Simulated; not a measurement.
System: AlGaN₂, space group P-4m2 (No. 115).

Starting cell:
```yaml
crystal:
  lattice:
    - [3.11530, 0.00000, 0.00000]
    - [0.00000, 3.11530, 0.00000]
    - [0.00000, 0.00000, 4.38430]
  atoms:
    - { symbol: Al, position: [0.50000, 0.50000, 0.50000] }
    - { symbol: Ga, position: [0.00000, 0.00000, 0.00000] }
    - { symbol: N, position: [0.50000, 0.00000, 0.74010] }
    - { symbol: N, position: [0.00000, 0.50000, 0.25990] }
```

One of the inputs:
```
crystal:
  lattice:
    - [3.0913365906, 0.0, 0.0]
    - [0.0, 3.0913365906, 0.0]
    - [0.0, 0.0, 4.3495313481]
  atoms:
    - { symbol: Al, position: [0.5, 0.5, 0.5] }
    - { symbol: Ga, position: [0.0, 0.0, 0.0] }
    - { symbol: "N", position: [0.5, 0.0, 0.7399927245] }
    - { symbol: "N", position: [0.0, 0.5, 0.2600072755] }
basis:
  ecutwfc: 420
kpoints:
  mp_grid: { grid: [8, 8, 6] }
hamiltonian:
  xc: lda
scf:
  occupations: { method: gaussian, width: 0.02 }
output:
  forces: true
  stress: true
  eigenvalues: true
relax:
  adjacent_minimum: "off"
  f_tol: 0.008
  max_steps: 50
  cell: { stress_tol: 0.08, p_target: 5.0 }
```

Run as:
```bash
dft run input.yaml --threads 1 --pin off --max-ram 2560MiB --backend cpu --events-out ev --progress --plain --runs-dir out
```

Computed with an electronic-structure code: volume, enthalpy and cell of a crystal along a series of hydrostatic pressures at zero temperature, keeping its symmetry; changes are against the given cell; the k mesh follows the cell and the gap; plane waves with PAW datasets, Γ-centred k mesh. Level: LDA, no spin polarisation.

wave cutoff 420 eV; occupations Gaussian; k mesh at zero pressure 8×8×6; smearing width at zero pressure 0.02 eV.

The change of b equals the change of a.

What does the calculation give for the volume change, band gap, change of a and change of c against applied pressure? The applied pressure takes the values −2, 0, 2, 5, 10, 20, 40 GPa.

The volume change falls from 1.01 % at applied pressure −2 GPa to −13.47 % at 40 GPa. The band gap stays open and runs from 2.979 eV at applied pressure −2 GPa to 3.316 eV at 40 GPa. The change of a falls from 0.33 % at applied pressure −2 GPa to −4.53 % at 40 GPa. The change of c falls from 0.35 % at applied pressure −2 GPa to −5.06 % at 40 GPa.

```csv
applied pressure (GPa),volume change (%),band gap (eV),change of a (%),change of c (%)
-2,1.01,2.979,0.33,0.35
0,0.00,3.055,0.00,0.00
2,-0.98,3.129,-0.32,-0.35
5,-2.31,3.231,-0.77,-0.79
10,-4.35,3.278,-1.45,-1.52
20,-7.87,3.292,-2.63,-2.83
40,-13.47,3.316,-4.53,-5.06
```

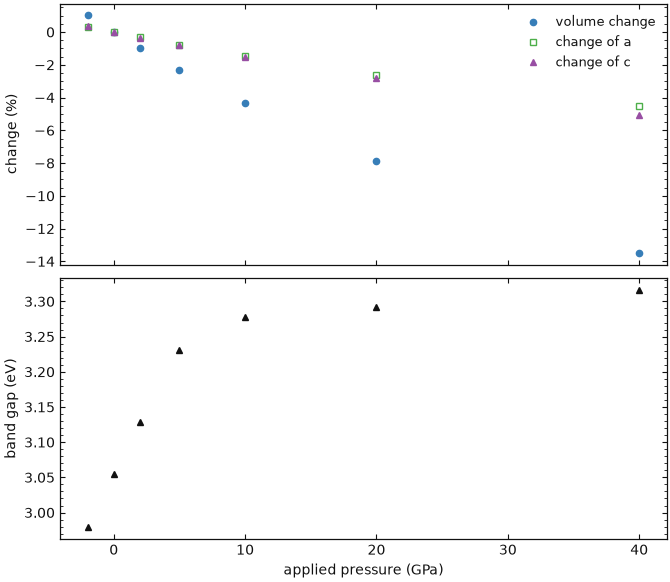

Run times: 7 timed runs behind this (inputs of 4 atoms) needed 6 to 30 s of wall time each (median 19 s), on one thread of Intel Xeon Platinum 8488C (Sapphire Rapids). Of these: LDA cell relaxation, 30 s. The hosts were shared, and the program was a development build.
